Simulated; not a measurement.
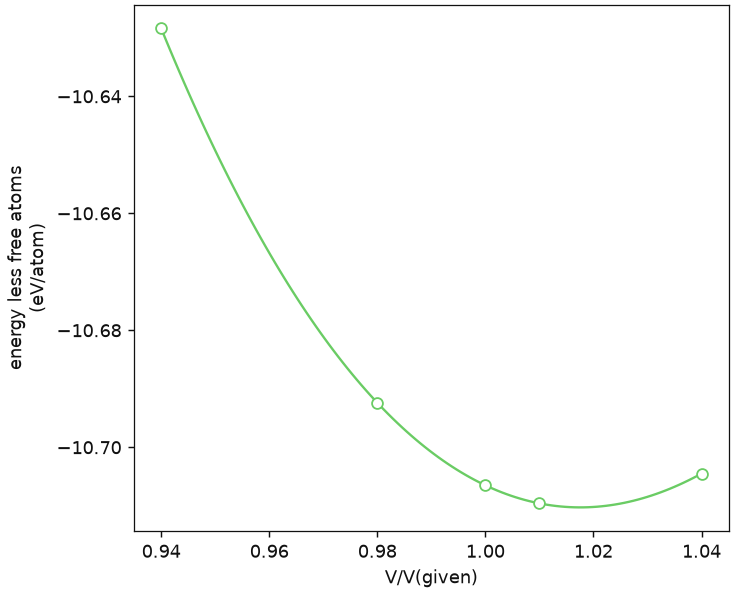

Plotted: energy less free atoms against V/V(given) for NbRu, space group P4/mmm (No. 123).

Starting cell:
```
Nb Ru
1.0
     3.00000    0.00000    0.00000
     0.00000    3.00000    0.00000
     0.00000    0.00000    3.38000
Nb Ru
1 1
Direct
  0.00000 0.00000 0.00000
  0.50000 0.50000 0.50000
```

Computed with an electronic-structure code: periodic Kohn-Sham DFT of a crystal at fixed atoms, scaled to the stated factor times the given cell; pressure positive in compression, energy less spherical unpolarised free atoms. Level: PBEsol.

method all-electron LAPW; relativity scalar; k mesh 11×11×10; occupations Fermi–Dirac; smearing width 0.05 eV; basis error target 0.5 (meV/atom); nucleus Gaussian.

V(given) is 15.21 Å³/atom.

From this curve and the settings, what does the calculation give for the pressure at the same points?

The pressure falls from 23.8 GPa at V/V(given) 0.94 to −5.3 GPa at 1.04, and changes sign near 1.02.

```
V/V(given)  pressure (GPa)
      0.94            23.8
      0.98            10.3
      1.00             4.6
      1.01             1.9
      1.04            -5.3
```

Note: the atomic fractions, and in a volume scan the shape, are frozen while scaling, which makes layered, chain and framework solids too stiff.

Cost: 5 timed runs behind this (inputs of 2 atoms) took 25 to 34 s of wall time each (median 26 s), on one thread of Intel Xeon 6975P-C (Granite Rapids). Launch command: `dft run input.yaml --threads 1 --pin off --max-ram 3072MiB --backend cpu --events-out ev --progress --plain --runs-dir out`. The hosts were shared, and the program was a development build.
